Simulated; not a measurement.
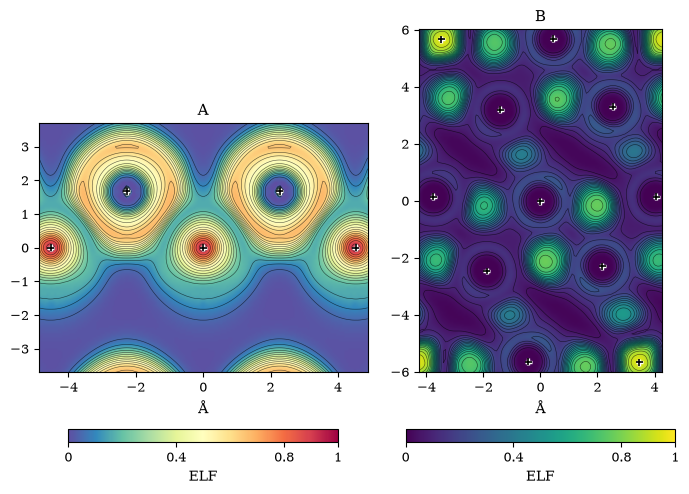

The electron localisation function of 2 systems, each on a plane through atoms (crosses mark nuclei in the plane).

Computed with an electronic-structure code, DFT PBE, scalar-relativistic, plane waves, PAW.

System 1: Zn7CrSn8O24 (cell with a defect), the (011̄) plane of the calculation cell. Spin-polarised.

System 2: CdTe, the (100) plane of the conventional cell. Space group I-4m2; changed on purpose from its base cell (strain +0.0450 x Voigt [0, 0, 1, 0, 0, 0], atoms carried along); computed pressure about 2 GPa in this cell.

```
CELL_PARAMETERS angstrom
3.20500 3.20500 0.00000
-3.20500 3.20500 0.00000
0.00000 0.00000 6.69845
ATOMIC_POSITIONS crystal
Cd 0.00000 0.00000 0.00000
Cd 0.50000 0.50000 0.50000
Te 0.00000 0.50000 0.25000
Te 0.50000 0.00000 0.75000
```

Match each panel to its system.

Panel A is system 2, CdTe: the plane holds Cd and Te. Cd–Te (2.82 Å): the ELF is about 0.50 at the midpoint. Panel B is system 1, Zn7CrSn8O24: the plane holds Cr, Zn and Sn.

Wall time of the runs: PBE single point (2 atoms), 4.8 s on one thread; PBE relaxation (40 atoms), 27 s on 4 threads. They ran on Intel Xeon 6975P-C (Granite Rapids). Each time covers all that its run computed. The hosts were shared, and the program was a development build.
